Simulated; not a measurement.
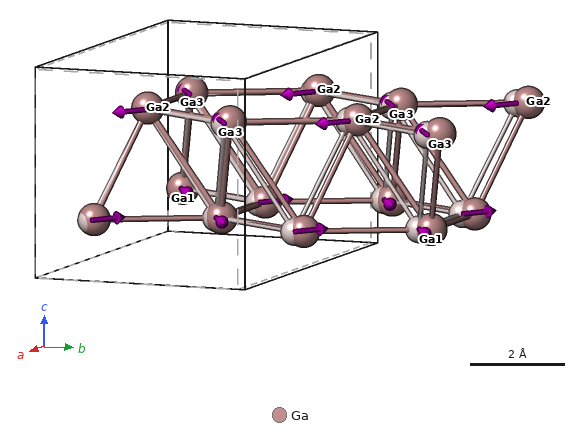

A symmetric starting cell of Ga, drawn pale, and a changed version of it, drawn solid. The purple arrows show how the atoms are displaced (without the part that the change of the cell carries along), magnified 30 times. Besides, the cell is strained by +3.3 % along b, +1.0 % along c, −0.4 % along a (volume +3.9 %). The picture is a ball-and-stick view of the conventional cell (2 times the calculation's cell), repeated 1 × 2 × 1 with one cell outlined, seen slightly off an axis. Lengths and directions refer to the drawn axes.

These are results of DFT PBE, scalar-relativistic, plane waves, PAW, not measurements. Settings: plane-wave cutoff 420 eV; k-point mesh 10 × 10 × 10; occupations gaussian; smearing width 0.1 eV; no spin polarisation.

Q: How are the atoms displaced, and what does the calculation give?

A: Atoms are displaced by 0.03 Å relative to the cell. No relaxation follows. The starting cell wasn't computed here and needn't be at equilibrium, so the pressure needn't be due to the change alone. The pressure is 1.3 GPa (not all of it need come from the change, since the unchanged cell can be under pressure at this level too). The principal stresses (compression positive) are −0.1 GPa along b and 2.0 GPa across it. The largest forces, 0.18 eV/Å, act on 4 Ga atoms of the calculation's cell. The forces point straight back along the displacements (cosine −0.98). Among the bonded contacts that change: Ga–Ga 2.757 → 2.825 Å, Ga–Ga 2.479 → 2.519 Å, Ga–Ga 2.684 → 2.723 Å, Ga–Ga 2.711 → 2.701 Å. The space group stays Cmcm (No. 63).

The PBE single point behind this (4 atoms in its input) took 29 s on one thread (processor not recorded). The command was `dft run input.yaml --threads 1 --pin off --max-ram 1331MiB --backend cpu --events-out ev --progress --plain --runs-dir out`. The program was a development build.
